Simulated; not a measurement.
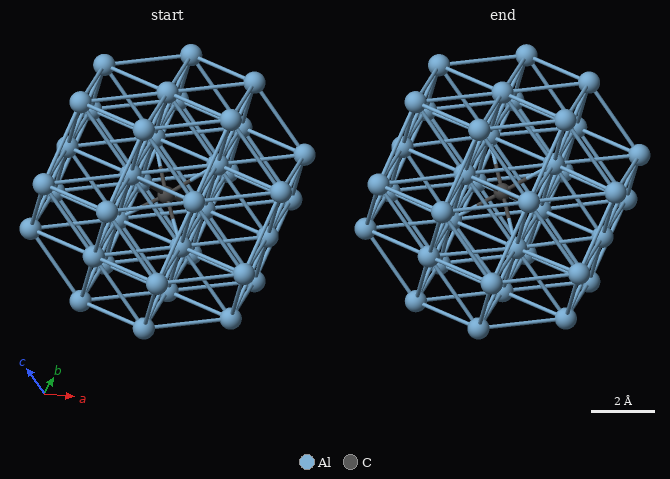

The structure of a defect cell of composition Al$_{27}$C before (left) and after (right) a relaxation, at one scale.

A ball-and-stick model of the atoms within 5.8 Å of the atom that moves most (axes of the larger cell on standard axes (2 times the calculation's cell)), seen from a free direction.

Case: C interstitial, charge +0, atoms relaxed.

Computed with an electronic-structure code, DFT PBE, scalar-relativistic, plane waves, PAW.

Input file:
```yaml
crystal:
  lattice:
    - [-6.0624313821, -6.0624313821, 0.0]
    - [-6.0624313821, 0.0, -6.0624313821]
    - [0.0, -6.0624313821, -6.0624313821]
  atoms:
    - { symbol: Al, position: [0.6666666667, 0.6666666667, 0.6666666667] }
    - { symbol: Al, position: [0.3333333333, 0.6666666667, 0.6666666667] }
    - { symbol: Al, position: [0.0, 0.6666666667, 0.6666666667] }
    - { symbol: Al, position: [0.6666666667, 0.3333333333, 0.6666666667] }
    - { symbol: Al, position: [0.3333333333, 0.3333333333, 0.6666666667] }
    - { symbol: Al, position: [0.0, 0.3333333333, 0.6666666667] }
    - { symbol: Al, position: [0.6666666667, 0.0, 0.6666666667] }
    - { symbol: Al, position: [0.3333333333, 0.0, 0.6666666667] }
    - { symbol: Al, position: [0.0, 0.0, 0.6666666667] }
    - { symbol: Al, position: [0.6666666667, 0.6666666667, 0.3333333333] }
    - { symbol: Al, position: [0.3333333333, 0.6666666667, 0.3333333333] }
    - { symbol: Al, position: [0.0, 0.6666666667, 0.3333333333] }
    - { symbol: Al, position: [0.6666666667, 0.3333333333, 0.3333333333] }
    - { symbol: Al, position: [0.3333333333, 0.3333333333, 0.3333333333] }
    - { symbol: Al, position: [0.0, 0.3333333333, 0.3333333333] }
    - { symbol: Al, position: [0.6666666667, 0.0, 0.3333333333] }
    - { symbol: Al, position: [0.3333333333, 0.0, 0.3333333333] }
    - { symbol: Al, position: [0.0, 0.0, 0.3333333333] }
    - { symbol: Al, position: [0.6666666667, 0.6666666667, 0.0] }
    - { symbol: Al, position: [0.3333333333, 0.6666666667, 0.0] }
    - { symbol: Al, position: [0.0, 0.6666666667, 0.0] }
    - { symbol: Al, position: [0.6666666667, 0.3333333333, 0.0] }
    - { symbol: Al, position: [0.3333333333, 0.3333333333, 0.0] }
    - { symbol: Al, position: [0.0, 0.3333333333, 0.0] }
    - { symbol: Al, position: [0.6666666667, 0.0, 0.0] }
    - { symbol: Al, position: [0.3333333333, 0.0, 0.0] }
    - { symbol: Al, position: [0.0, 0.0, 0.0] }
    - { symbol: C, position: [0.8258091206, 0.8335753686, 0.8231318078] }
basis:
  ecutwfc: 420
  xc_grid: 2
kpoints:
  mp_grid: { grid: [3, 3, 3], shift: [0.0, 0.0, 0.0] }
hamiltonian:
  xc: pbe
scf:
  occupations: { method: gaussian, width: 0.1 }
output:
  forces: true
  stress: false
  eigenvalues: true
  write_density: true
  write_potential: true
  elf: true
  volumetric_format: npy
relax:
  adjacent_minimum: "off"
  f_tol: 0.02
  max_steps: 60
```

Run as
```bash
dft run input.yaml --threads 4 --pin off --max-ram 10240MiB --backend cpu --events-out ev --progress --plain --runs-dir out
```

> Summarise the run.

The largest move is that of C28, 0.13 Å along [1 0 2]. Largest moves by element: C 0.13 Å, Al 0.06 Å. The cell stays as it was. Among the contacts that change: Al7–C28 1.915 → 2.074 Å, Al3–C28 1.964 → 2.074 Å, Al19–C28 1.981 → 2.074 Å, Al19–Al21 2.858 → 2.932 Å. Among the angles between lasting bonds that change: Al3–C28–Al25 173.4° → 180.0°, Al3–C28–Al7 94.9° → 90.0°, Al21–C28–Al25 85.4° → 90.0°. The energy falls by 0.233 eV per cell of the calculation in 3 accepted moves (4 points after the start). Largest force component: 1.8 eV/Å at the start, 0.0012 eV/Å at the end. 1 step only repeated the SCF at the same geometry. The run took 69 s on 4 threads of Arm Neoverse V1 (shared host), peak memory 1.1 GiB.
